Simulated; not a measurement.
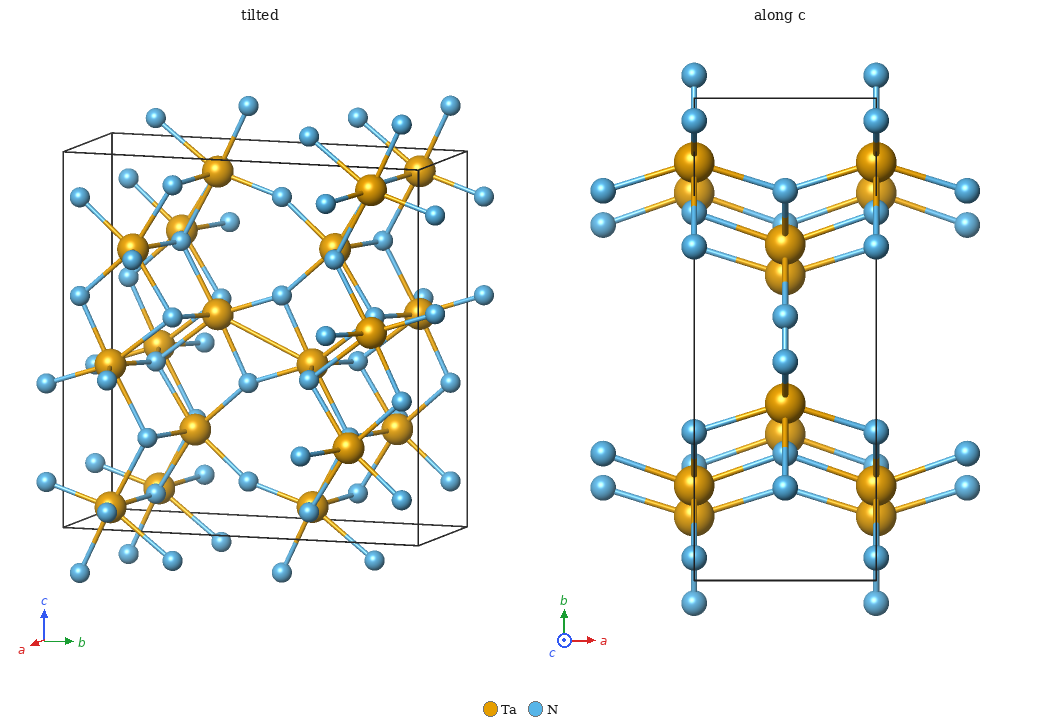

Structure drawing (ball-and-stick), viewed slightly off an axis and along the c axis. The conventional unit cell is outlined; an atom on or near a face, edge or corner is repeated at each equivalent position. Some atoms of the next cells are drawn as well.

Ta₃N₅, space group Cmcm (No. 63), a = 3.872 Å, b = 10.260 Å, c = 10.297 Å, α = 90.00°, β = 90.00°, γ = 90.00°. Its origin is a structure listed in the Materials Project. Earlier steps of the study may have refined or changed the cell and positions. A calculation with the program used it as input.

This one geometry was computed with an electronic-structure code (DFT, plane waves, PAW) at five levels of theory: PBE0, HSE06, r2SCAN, PBE and PBE with spin-orbit coupling. It was relaxed beforehand with r2SCAN.

> Which level gives the highest pressure at this volume, and what does that say about its equilibrium volume?

Highest: PBE (4.4 GPa) and PBE with spin-orbit coupling (4.0 GPa), which points to the largest equilibrium volume. Lowest, with the smallest volume: PBE0 (-1.4 GPa) and HSE06 (-1.5 GPa). Levels within 0.5 GPa of each other can't be told apart.

> How does the band gap change with the level of theory?

PBE: a gap of 1.26 eV, indirect; PBE with spin-orbit coupling: a gap of 1.27 eV, indirect; r2SCAN: a gap of 1.59 eV, indirect; HSE06: a gap of 2.26 eV, indirect; PBE0: a gap of 2.96 eV, indirect.

> Collect the results in a table.

| level | cutoff (eV) | k-mesh of the run's cell | gap (eV) | pressure (GPa) |
| --- | --- | --- | --- | --- |
| PBE0 | 420 | 4×4×2 | 2.96 | -1.4 |
| HSE06 | 420 | 4×4×2 | 2.26 | -1.5 |
| r2SCAN | 500 | 8×8×4 | 1.59 | 0.0 |
| PBE | 420 | 8×8×4 | 1.26 | 4.4 |
| PBE with spin-orbit coupling | 420 | 8×8×4 | 1.27 | 4.0 |

Gaps are taken on the k-mesh, the band path or extra points of each run.

Run times: 5 timed runs behind this (inputs of 16 atoms) took 11 to 97 s of wall time each (median 21 s), on one NVIDIA H100 GPU, with 2 threads of AMD EPYC 7R13 (Zen 3). Of these: r2SCAN single point, 11 s; PBE band structure, 21 s; PBE0 single point, 92 s; HSE06 single point, 97 s. The times give a sense of scale, and aren't a controlled comparison. The hosts were shared, and the program was a development build.
